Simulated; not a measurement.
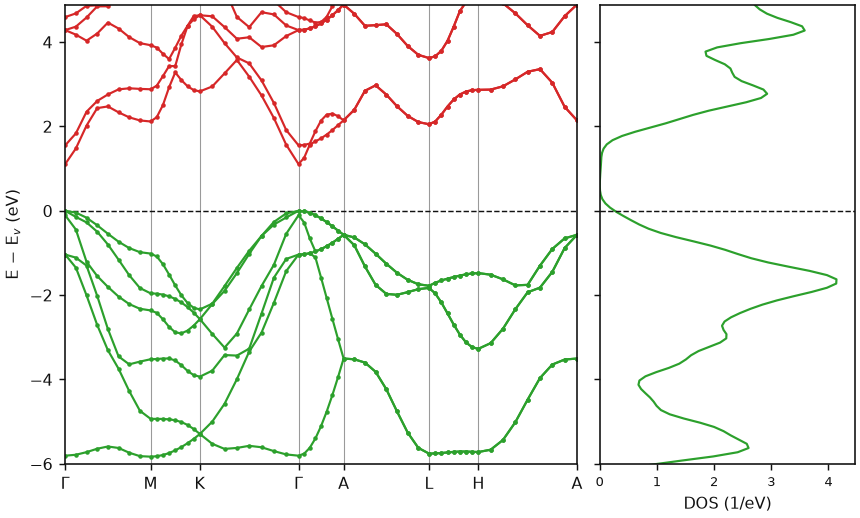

Band structure and density of states. Energies are counted from the top of the valence band. The path runs straight from each named point to the next. The DOS curve is built from the levels of the k mesh with Gaussians 0.55 eV wide, which also blur the band edges; ripples of that width can come from the mesh.

> Which of these calculations gave it?
A. Sr₂CuO₃, space group Immm, 6 atoms in the primitive cell (a = 6.86 Å, b = 6.86 Å, c = 6.86 Å, α = 150.59°, β = 146.88°, γ = 44.87°); PBEsol+U
B. hcp Au, space group P6_3/mmc, 2 atoms in the cell (a = 2.900 Å, c = 4.880 Å (hexagonal axes)); PBEsol+SOC
C. wurtzite InP, space group P6_3mc (No. 186), 4 atoms in the cell (a = 4.168 Å, c = 6.840 Å (hexagonal axes)); r2SCAN

C. The material is gapped. The gap along this path is 1.11 eV and direct: both edges lie at Γ. Two bands meet at the valence-band top at Γ: it is doubly degenerate (spin aside). The next level lies only 0.11 eV lower. The top valence band spans 2.3 eV and the lowest conduction band 2.5 eV. A hexagonal (primitive) lattice: the path Γ–M–K–Γ–A–L–H–A runs through the special points of its Brillouin zone.

Method: r2SCAN, all-electron LAPW, no spin polarisation, no spin-orbit coupling, 7×7×4 k mesh, Fermi-Dirac smearing of 0.05 eV.

Spin-orbit coupling is left out, which matters for In. LDA, GGA and most meta-GGA functionals understate gaps. The usual form of InP is zincblende.

Time and hardware: 3 timed runs behind this (inputs of 2 to 6 atoms) took 24 to 67 s of wall time each, on 2 threads of Arm Neoverse V2. Among them: PBEsol band structure with spin-orbit coupling (2 atoms), 24 s; r2SCAN band structure (4 atoms), 24 s. This isn't a like-for-like benchmark. The hosts were shared, and the program was a development build.
